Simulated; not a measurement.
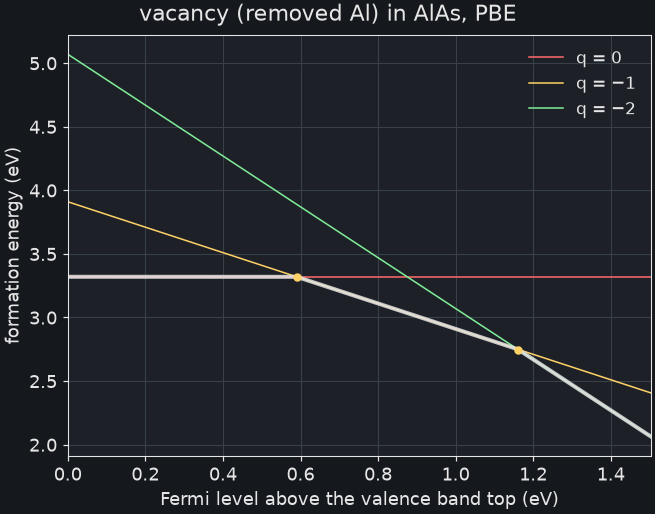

Figure. Formation energy of each charge state against the Fermi level for vacancy (removed Al) in AlAs. The thick line follows the lowest charge state; the axis spans the host's computed gap.

The stable charge changes at 0.59 eV (0/−1) and 1.16 eV (−1/−2) above the valence band top. Of the charges run, the lowest is 0 at the valence band top, −1 at mid-gap and −2 at the conduction band bottom, 1.50 eV higher. With the Fermi level at mid-gap the formation energy is 3.2 eV against the elements' standard states.

How it was computed, with an electronic-structure code: charge states of a point defect in a periodic supercell, each relaxed, energies over the elements' standard states with the Fermi level at the host's valence band top, point-charge and potential alignment terms added, no band filling term, levels over that top; plane waves with PAW datasets; energies extrapolated to zero smearing. Level: PBE, allowed.

- host atoms in supercell: 16
- wave cutoff: 420 eV
- k mesh: 2×2×2
- occupations: Gaussian
- smearing width: 0.01 eV
- k shift: (0, 0, 0) (mesh steps)
- start displacement: 0 Å
- defect kind: vacancy
- removed element: Al
- defect place: (0, 0, 0) (fraction of the host cell vector)
- host gap: 1.504 eV
- static dielectric xx yy zz: (11.56, 11.56, 11.56)

Cell as given: a = 4.050 Å, b = 4.050 Å, c = 4.050 Å, α = 60.00°, β = 60.00°, γ = 60.00°; 2 atoms.

Keep in mind: charged cell in a neutralising background; coarse k mesh; fractional moment from partly filled bands; narrow smearing for a metal; potential alignment in doubt; small supercell; symmetry that the supercell leaves at the site kept.

Wall-clock times: PBE single point (16 atoms), 1.2 s on 4 threads of Intel Xeon Platinum 8488C (Sapphire Rapids); PBE relaxation (3 runs, 15 atoms), 5.5 to 14 s each on 4 threads of AMD EPYC 9R14 (Zen 4). Launch command: `dft run input.yaml --threads 4 --pin off --max-ram 8192MiB --backend cpu --events-out ev --progress --plain --runs-dir out`. Each time covers all that its run computed. The machines were shared with other jobs. The program was a development build.
